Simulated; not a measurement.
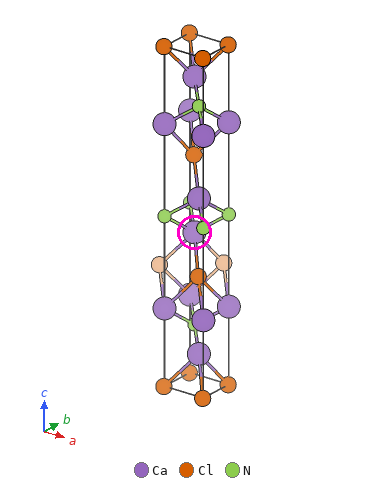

This ball-and-stick model is shown slightly off an axis. Atoms at the boundary of the drawn cell (a repeat of the simulation cell) (the box) are drawn once for each face, edge or corner they touch. The neighbours of the ringed atom that lie outside the box are added in fainter colours.

The cell measures a = 3.658 Å, b = 3.658 Å, c = 19.726 Å, α = 90.00°, β = 90.00°, γ = 120.00°.

Count the atoms and give the formula.

Ca2NCl. The cell holds 6 Ca, 3 N, 3 Cl, counting shared atoms by their share.

Describe the circled atom and its bonds.

It is a calcium atom, bonded to three Cl and three N in a distorted octahedral arrangement (about 2.9 to 3.0 Å to Cl, 2.4 Å to N).

What kind of network do the bonds form?

The bonds build a three-dimensional framework.

The model was built from a structure listed in the Materials Project. The cell was then strained or its atoms displaced on purpose. An electronic-structure calculation with the program was run on it.

Cost: the PBEsol single point behind this (4 atoms in its input) took 2 min of wall time on one thread (processor not recorded). The program was a development build.
